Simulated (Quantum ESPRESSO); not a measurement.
Electronic-structure run of Ru (part 3 of 3)

Ru (P6₃/mmc, 2 atoms in the cell); Kohn-Sham DFT of a periodic cell, PBEsol, spin-orbit coupling, PseudoDojo 0.4 FR PBEsol standard, no spin polarisation (Quantum ESPRESSO 7.5); cutoff 1142.88 eV, 11×11×6 k-mesh, fermi-dirac of 0.05 eV. The structure derives from an entry of the Crystallography Open Database.

Geometry of the input (Å; fractional positions):
```
2.7058  0.0000  0.0000
-1.3529  2.3433  0.0000
0.0000  0.0000  4.2819
Ru 0.6667  0.3333  0.7500
Ru 0.3333  0.6667  0.2500
```

Log, continued:
```
   -49.2888 -49.2888 -49.2173 -49.2173 -21.7860 -21.7860 -21.6573 -21.6573
   -18.5460 -18.5460 -18.4234 -18.4234 -18.2529 -18.2529 -17.9782 -17.9782
    17.6576  17.6576  17.9418  17.9418  19.1439  19.1439  19.8812  19.8812
    20.7363  20.7363  21.8723  21.8723  22.5143  22.5143  24.3253  24.3253
    24.8853  24.8853  25.0217  25.0217  26.4162  26.4162  30.8029  30.8029
    34.0267  34.0267  36.0328  36.0328  37.0308  37.0308  38.6106  38.6106

          k = 0.0909 0.4724 0.2106 (  2377 PWs)   bands (ev):

   -49.2737 -49.2737 -49.2324 -49.2324 -21.7655 -21.7655 -21.6906 -21.6906
   -18.5613 -18.5613 -18.4645 -18.4645 -18.1605 -18.1605 -17.9959 -17.9959
    17.5008  17.5008  18.1624  18.1624  18.9787  18.9787  19.6976  19.6976
    21.0247  21.0247  22.2889  22.2889  23.1895  23.1895  23.5403  23.5403
    24.6016  24.6016  25.3743  25.3743  26.3035  26.3035  28.8068  28.8068
    34.4897  34.4897  36.1673  36.1673  38.5352  38.5352  39.2584  39.2584

          k = 0.0909 0.4724-0.3160 (  2384 PWs)   bands (ev):

   -49.2531 -49.2531 -49.2531 -49.2531 -21.7353 -21.7353 -21.7272 -21.7272
   -18.5650 -18.5650 -18.4841 -18.4841 -18.0985 -18.0985 -18.0255 -18.0255
    17.7688  17.7688  17.7797  17.7797  19.2563  19.2563  19.2656  19.2656
    22.0382  22.0382  22.0554  22.0554  23.0566  23.0566  23.0964  23.0964
    25.0996  25.0996  25.1428  25.1428  27.0794  27.0794  27.1102  27.1102
    35.3317  35.3317  35.3534  35.3534  39.9853  39.9853  40.1127  40.1127

          k = 0.0909 0.5774 0.0000 (  2380 PWs)   bands (ev):

   -49.2760 -49.2760 -49.2137 -49.2137 -21.7860 -21.7860 -21.6890 -21.6890
   -18.4974 -18.4974 -18.4764 -18.4764 -18.3178 -18.3178 -18.0022 -18.0022
    17.6121  17.6121  18.0320  18.0320  18.3419  18.3419  20.4906  20.4906
    21.3981  21.3981  21.4202  21.4202  22.0733  22.0733  25.0689  25.0689
    25.1531  25.1531  25.4329  25.4329  27.9220  27.9220  29.9159  29.9159
    34.7766  34.7766  35.6147  35.6147  35.9986  35.9986  38.1679  38.1679

          k = 0.0909 0.5774 0.1053 (  2368 PWs)   bands (ev):

   -49.2718 -49.2718 -49.2179 -49.2179 -21.7834 -21.7834 -21.6989 -21.6989
   -18.5312 -18.5312 -18.4906 -18.4906 -18.2598 -18.2598 -18.0014 -18.0014
    17.5485  17.5485  17.7532  17.7532  19.0885  19.0885  19.9755  19.9755
    20.5799  20.5799  22.1378  22.1378  22.8259  22.8259  24.7577  24.7577
    25.1278  25.1278  25.3056  25.3056  27.6218  27.6218  29.6600  29.6600
    34.5590  34.5590  35.2195  35.2195  36.4134  36.4134  38.5391  38.5391

          k = 0.0909 0.5774 0.2106 (  2367 PWs)   bands (ev):

   -49.2604 -49.2604 -49.2293 -49.2293 -21.7733 -21.7733 -21.7235 -21.7235
   -18.5800 -18.5800 -18.5073 -18.5073 -18.1635 -18.1635 -18.0107 -18.0107
    17.3734  17.3734  18.0061  18.0061  18.9681  18.9681  19.5727  19.5727
    20.9488  20.9488  22.7290  22.7290  23.3569  23.3569  23.9193  23.9193
    25.0540  25.0540  25.4582  25.4582  27.1599  27.1599  28.9057  28.9057
    34.2270  34.2270  34.4850  34.4850  38.0646  38.0646  39.4220  39.4220

          k = 0.0909 0.5774-0.3160 (  2360 PWs)   bands (ev):

   -49.2448 -49.2448 -49.2448 -49.2448 -21.7565 -21.7565 -21.7476 -21.7476
   -18.5985 -18.5985 -18.5151 -18.5151 -18.1060 -18.1060 -18.0311 -18.0311
    17.6499  17.6499  17.6617  17.6617  19.1389  19.1389  19.1467  19.1467
    22.0674  22.0674  22.0692  22.0692  23.7016  23.7016  23.7140  23.7140
    25.0439  25.0439  25.1261  25.1261  27.8218  27.8218  27.8569  27.8569
    34.1607  34.1607  34.1773  34.1773  39.7166  39.7166  39.8122  39.8122

          k = 0.1818 0.3149 0.0000 (  2389 PWs)   bands (ev):

   -49.3416 -49.3416 -49.2153 -49.2153 -21.7887 -21.7887 -21.5311 -21.5311
   -18.5522 -18.5522 -18.2750 -18.2750 -18.1937 -18.1937 -17.9233 -17.9233
    18.2437  18.2437  18.7801  18.7801  19.1028  19.1028  19.1766  19.1766
    20.6117  20.6117  21.3072  21.3072  21.9849  21.9849  22.8350  22.8350
    23.8858  23.8858  24.8137  24.8137  25.2087  25.2087  32.7540  32.7540
    33.6222  33.6222  36.7022  36.7022  37.0522  37.0522  40.1209  40.1209

          k = 0.1818 0.3149 0.1053 (  2384 PWs)   bands (ev):

   -49.3332 -49.3332 -49.2238 -49.2238 -21.7732 -21.7732 -21.5499 -21.5499
   -18.5388 -18.5388 -18.2710 -18.2710 -18.1997 -18.1997 -17.9309 -17.9309
    18.2377  18.2377  18.7006  18.7006  19.2202  19.2202  19.3294  19.3294
    20.7936  20.7936  21.2788  21.2788  21.6834  21.6834  22.9130  22.9130
    24.1567  24.1567  24.3367  24.3367  25.3962  25.3962  30.5162  30.5162
    35.6580  35.6580  37.2237  37.2237  37.4608  37.4608  40.0675  40.0676

          k = 0.1818 0.3149 0.2106 (  2388 PWs)   bands (ev):

   -49.3102 -49.3102 -49.2470 -49.2470 -21.7296 -21.7296 -21.6003 -21.6003
   -18.5018 -18.5018 -18.3191 -18.3191 -18.1495 -18.1495 -17.9626 -17.9626
    18.2518  18.2518  18.5761  18.5761  19.5559  19.5559  19.7316  19.7316
    20.7335  20.7335  20.9763  20.9763  21.5366  21.5366  22.9598  22.9598
    24.1958  24.1958  24.6213  24.6213  25.4309  25.4309  28.0593  28.0593
    37.4386  37.4386  38.1478  38.1478  39.1017  39.1017  39.8547  39.8548

          k = 0.1818 0.3149-0.3160 (  2386 PWs)   bands (ev):

   -49.2787 -49.2787 -49.2787 -49.2787 -21.6710 -21.6710 -21.6623 -21.6623
   -18.4695 -18.4695 -18.3633 -18.3633 -18.0972 -18.0972 -17.9993 -17.9993
    18.3806  18.3806  18.3915  18.3915  20.0120  20.0120  20.0749  20.0749
    20.4160  20.4160  20.4310  20.4310  22.1249  22.1249  22.2197  22.2197
    24.9131  24.9131  24.9239  24.9239  25.9937  25.9937  26.0071  26.0071
    38.6538  38.6538  38.7909  38.7910  39.7500  39.7500  39.9684  39.9684

          k = 0.1818 0.4199 0.0000 (  2375 PWs)   bands (ev):

   -49.2993 -49.2993 -49.2115 -49.2115 -21.7929 -21.7929 -21.6257 -21.6257
   -18.5181 -18.5181 -18.3756 -18.3756 -18.2957 -18.2957 -18.0098 -18.0098
    18.4293  18.4293  18.5115  18.5115  18.7323  18.7323  19.8204  19.8204
    20.4346  20.4346  21.5792  21.5792  21.7556  21.7556  23.5327  23.5327
    24.8473  24.8473  25.2043  25.2043  26.4741  26.4741  33.3886  33.3886
    34.4385  34.4385  34.8519  34.8519  35.2804  35.2804  39.3743  39.3743

          k = 0.1818 0.4199 0.1053 (  2377 PWs)   bands (ev):

   -49.2934 -49.2934 -49.2174 -49.2174 -21.7847 -21.7847 -21.6397 -21.6397
   -18.5368 -18.5368 -18.3805 -18.3805 -18.2675 -18.2675 -18.0060 -18.0060
    18.1749  18.1749  18.6754  18.6754  18.9818  18.9818  19.5830  19.5830
    20.7883  20.7883  21.4402  21.4402  21.7825  21.7825  23.5337  23.5337
    24.6241  24.6241  25.0767  25.0767  26.6708  26.6708  31.5845  31.5845
    34.5220  34.5220  35.6957  35.6957  36.8499  36.8499  39.2174  39.2174

          k = 0.1818 0.4199 0.2106 (  2378 PWs)   bands (ev):

   -49.2774 -49.2774 -49.2335 -49.2335 -21.7603 -21.7603 -21.6758 -21.6758
   -18.5609 -18.5609 -18.4084 -18.4084 -18.1956 -18.1956 -18.0092 -18.0092
    18.0556  18.0556  18.6125  18.6125  19.1193  19.1193  20.1762  20.1762
    20.5154  20.5154  21.3554  21.3554  21.9430  21.9430  23.1586  23.1586
    24.3988  24.3988  25.4254  25.4254  26.9011  26.9011  29.2566  29.2566
    35.4567  35.4567  36.8833  36.8833  37.9175  37.9175  39.4207  39.4208

          k = 0.1818 0.4199-0.3160 (  2384 PWs)   bands (ev):

   -49.2554 -49.2554 -49.2554 -49.2554 -21.7275 -21.7275 -21.7144 -21.7144
   -18.5690 -18.5690 -18.4241 -18.4241 -18.1525 -18.1525 -18.0201 -18.0201
    18.2080  18.2080  18.2271  18.2271  19.7478  19.7478  19.7781  19.7781
    21.0316  21.0316  21.0718  21.0718  22.1784  22.1784  22.3022  22.3022
    25.2635  25.2635  25.2691  25.2691  27.5289  27.5289  27.5320  27.5320
    36.6467  36.6467  36.7138  36.7138  38.5641  38.5641  38.6276  38.6276

          k = 0.1818 0.5249 0.0000 (  2380 PWs)   bands (ev):

   -49.2681 -49.2681 -49.2152 -49.2152 -21.7838 -21.7838 -21.6947 -21.6947
   -18.4882 -18.4882 -18.4391 -18.4391 -18.3468 -18.3468 -18.0739 -18.0739
    18.0622  18.0622  18.2533  18.2533  18.7851  18.7851  20.4380  20.4380
    20.5844  20.5844  21.2692  21.2692  22.1280  22.1280  24.4260  24.4260
    25.1220  25.1220  25.2162  25.2162  28.1921  28.1921  30.9347  30.9347
    34.0412  34.0412  35.3400  35.3400  36.5948  36.5948  38.8640  38.8640

          k = 0.1818 0.5249 0.1053 (  2376 PWs)   bands (ev):

   -49.2645 -49.2645 -49.2187 -49.2187 -21.7816 -21.7816 -21.7041 -21.7041
   -18.5408 -18.5408 -18.4465 -18.4465 -18.2878 -18.2878 -18.0618 -18.0618
    17.8886  17.8886  18.4047  18.4047  19.1862  19.1862  19.7967  19.7967
    20.5058  20.5058  21.7546  21.7546  22.2210  22.2210  24.3486  24.3486
    24.6421  24.6421  25.2969  25.2969  28.3123  28.3123  30.7542  30.7542
    34.4988  34.4988  34.7664  34.7664  36.4621  36.4621  39.0022  39.0022

          k = 0.1818 0.5249 0.2106 (  2370 PWs)   bands (ev):

   -49.2548 -49.2548 -49.2283 -49.2283 -21.7733 -21.7733 -21.7268 -21.7268
   -18.6040 -18.6040 -18.4594 -18.4594 -18.2109 -18.2109 -18.0406 -18.0406
    17.8324  17.8324  18.6798  18.6798  18.9842  18.9842  20.0902  20.0902
    20.1813  20.1813  21.9853  21.9853  22.5694  22.5694  23.3875  23.3875
    24.6057  24.6057  25.4156  25.4156  28.5915  28.5915  30.0731  30.0731
    34.2072  34.2072  35.5350  35.5350  36.1911  36.1911  39.0119  39.0119

          k = 0.1818 0.5249-0.3160 (  2362 PWs)   bands (ev):

   -49.2416 -49.2416 -49.2416 -49.2416 -21.7615 -21.7615 -21.7458 -21.7458
   -18.6278 -18.6278 -18.4657 -18.4657 -18.1788 -18.1788 -18.0318 -18.0318
    18.1154  18.1154  18.1399  18.1399  19.4936  19.4936  19.5151  19.5151
    21.2340  21.2340  21.2556  21.2556  22.8033  22.8033  22.9060  22.9060
    25.0717  25.0717  25.0727  25.0727  29.1911  29.1911  29.1975  29.1975
    34.6543  34.6543  34.6921  34.6921  37.8270  37.8270  37.8312  37.8312

          k = 0.2727 0.4724 0.0000 (  2380 PWs)   bands (ev):

   -49.2650 -49.2650 -49.2158 -49.2158 -21.7835 -21.7835 -21.6945 -21.6945
   -18.4713 -18.4713 -18.4413 -18.4413 -18.3380 -18.3380 -18.1206 -18.1206
    18.0918  18.0918  18.8657  18.8657  19.0932  19.0932  19.8378  19.8378
    20.4166  20.4166  21.1984  21.1984  22.1762  22.1762  23.9401  23.9401
    25.0978  25.0978  25.1502  25.1502  28.2700  28.2700  32.0639  32.0639
    32.7875  32.7875  35.5975  35.5975  36.9006  36.9006  39.3255  39.3256

          k = 0.2727 0.4724 0.1053 (  2382 PWs)   bands (ev):

   -49.2617 -49.2617 -49.2191 -49.2191 -21.7812 -21.7812 -21.7039 -21.7039
   -18.5425 -18.5425 -18.4202 -18.4202 -18.2998 -18.2998 -18.0977 -18.0977
    18.1719  18.1719  18.8901  18.8901  19.2665  19.2665  19.4195  19.4195
    20.9176  20.9176  20.9710  20.9710  22.1145  22.1145  23.9618  23.9618
    24.5073  24.5073  25.2956  25.2956  28.5227  28.5227  31.9080  31.9080
    33.3161  33.3161  34.6231  34.6231  37.8003  37.8003  39.0128  39.0139

          k = 0.2727 0.4724 0.2106 (  2373 PWs)   bands (ev):

   -49.2527 -49.2527 -49.2281 -49.2281 -21.7731 -21.7731 -21.7263 -21.7263
   -18.6118 -18.6118 -18.4284 -18.4284 -18.2431 -18.2431 -18.0550 -18.0550
    18.3208  18.3208  18.6841  18.6841  19.4253  19.4253  19.7405  19.7405
    20.5417  20.5417  21.2167  21.2167  22.0495  22.0495  23.1602  23.1602
    24.4928  24.4928  25.4139  25.4139  29.0078  29.0078  30.9271  30.9271
    34.5536  34.5536  34.7424  34.7424  37.1690  37.1690  37.4884  37.4884

          k = 0.2727 0.4724-0.3160 (  2360 PWs)   bands (ev):

   -49.2403 -49.2403 -49.2403 -49.2403 -21.7624 -21.7624 -21.7441 -21.7441
   -18.6375 -18.6375 -18.4344 -18.4344 -18.2205 -18.2205 -18.0349 -18.0349
    18.4453  18.4453  18.4783  18.4783  19.7526  19.7526  19.7817  19.7817
    20.7889  20.7889  20.8405  20.8405  22.2146  22.2146  22.3790  22.3790
    25.0908  25.0908  25.1147  25.1147  29.7498  29.7498  29.7778  29.7778
    35.7357  35.7357  35.8462  35.8462  36.1124  36.1124  36.1503  36.1503

          k = 0.2727 0.5774 0.0000 (  2388 PWs)   bands (ev):

   -49.2454 -49.2454 -49.2243 -49.2243 -21.7672 -21.7672 -21.7325 -21.7325
   -18.4835 -18.4835 -18.4331 -18.4331 -18.3322 -18.3322 -18.1871 -18.1871
    17.9695  17.9695  18.9612  18.9612  19.1495  19.1495  19.9919  19.9919
    20.5385  20.5385  20.9221  20.9221  22.4137  22.4137  24.4296  24.4296
    24.8507  24.8507  25.0651  25.0651  29.8039  29.8039  30.5445  30.5445
    31.9515  31.9515  36.8929  36.8929  38.2666  38.2666  39.2148  39.2149

          k = 0.2727 0.5774 0.1053 (  2375 PWs)   bands (ev):

   -49.2440 -49.2440 -49.2257 -49.2257 -21.7689 -21.7689 -21.7384 -21.7384
   -18.5539 -18.5539 -18.4261 -18.4261 -18.2967 -18.2967 -18.1474 -18.1474
    18.1188  18.1188  19.0254  19.0254  19.1159  19.1159  19.7377  19.7377
    20.6256  20.6256  21.0064  21.0064  22.3672  22.3672  24.3877  24.3877
    24.4941  24.4941  24.9504  24.9504  30.1979  30.1979  30.6790  30.6790
    32.4766  32.4766  36.1655  36.1655  36.7163  36.7163  38.4983  38.4983

          k = 0.2727 0.5774 0.2106 (  2358 PWs)   bands (ev):

   -49.2400 -49.2400 -49.2295 -49.2295 -21.7727 -21.7727 -21.7497 -21.7497
   -18.6330 -18.6330 -18.4324 -18.4324 -18.2608 -18.2608 -18.0740 -18.0740
    18.3949  18.3949  18.9841  18.9841  19.2779  19.2779  19.4960  19.4960
    20.6874  20.6874  21.0558  21.0558  22.3192  22.3192  23.2102  23.2102
    24.6524  24.6524  25.0095  25.0095  30.8851  30.8851  31.0453  31.0453
    33.7426  33.7426  35.0669  35.0669  35.2920  35.2920  37.0360  37.0360

          k = 0.2727 0.5774-0.3160 (  2358 PWs)   bands (ev):

   -49.2347 -49.2347 -49.2347 -49.2347 -21.7751 -21.7751 -21.7548 -21.7548
   -18.6628 -18.6628 -18.4367 -18.4367 -18.2477 -18.2477 -18.0412 -18.0412
    18.6279  18.6279  18.6737  18.6737  19.5500  19.5500  19.5639  19.5639
    20.7931  20.7931  20.8525  20.8525  22.3853  22.3853  22.5724  22.5724
    24.8517  24.8517  24.8920  24.8920  31.2578  31.2578  31.3294  31.3294
    34.3825  34.3825  34.4483  34.4483  35.5623  35.5623  35.6222  35.6222

     the Fermi energy is    23.5161 ev

!    total energy              =    -404.07681984 Ry
     estimated scf accuracy    <          1.2E-10 Ry
     smearing contrib. (-TS)   =      -0.00121813 Ry
     internal energy E=F+TS    =    -404.07560172 Ry

     The total energy is F=E-TS. E is the sum of the following terms:
     one-electron contribution =     -64.70289569 Ry
     hartree contribution      =      56.51299616 Ry
     xc contribution           =     -67.90128930 Ry
     ewald contribution        =    -327.98441288 Ry

     convergence has been achieved in   8 iterations

     Forces acting on atoms (cartesian axes, Ry/au):

     atom    1 type  1   force =    -0.00000000    0.00000000    0.00000000
     atom    2 type  1   force =     0.00000000   -0.00000000    0.00000000

     Total force =     0.000000     Total SCF correction =     0.000000

     Computing stress (Cartesian axis) and pressure

          total   stress  (Ry/bohr**3)                   (kbar)     P=      -50.13
  -0.00033091  -0.00000000   0.00000000          -48.68       -0.00        0.00
  -0.00000000  -0.00033091   0.00000000           -0.00      -48.68        0.00
   0.00000000   0.00000000  -0.00036051            0.00        0.00      -53.03

=------------------------------------------------------------------------------=
   JOB DONE.
=------------------------------------------------------------------------------=
```

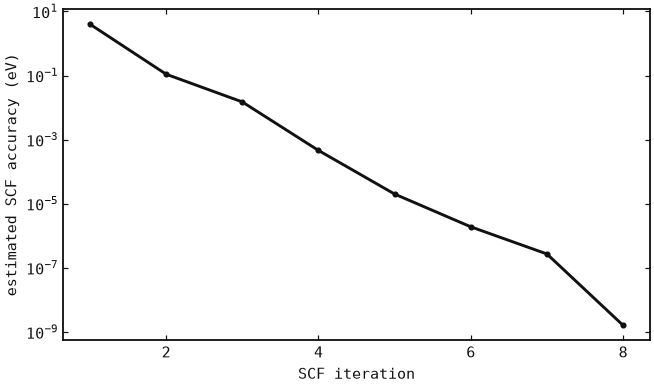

Convergence of the self-consistent field: estimated SCF accuracy against the iteration. The field takes 8 iterations in all.

Summary:

| quantity | value |
| --- | --- |
| outcome | converged |
| space group (tolerance 0.01 Å) | P6₃/mmc (194) |
| electrons treated | 32 |
| free energy | −5497.7452 eV |
| Fermi energy | 23.516 eV |
| gap on the k-point mesh | none (metallic) |
| pressure | −5.01 GPa |
| largest force (length of the vector) | under 0.001 eV/Å |
| wall time | 3.4 min |
| peak memory | 0.3 GiB |

Remarks:

The cell is under a tension of 5.0 GPa at this level, so it is not at its volume of zero pressure.

Hardware used: one thread of AMD EPYC 7B13 (Zen 3). The host was shared with other jobs.
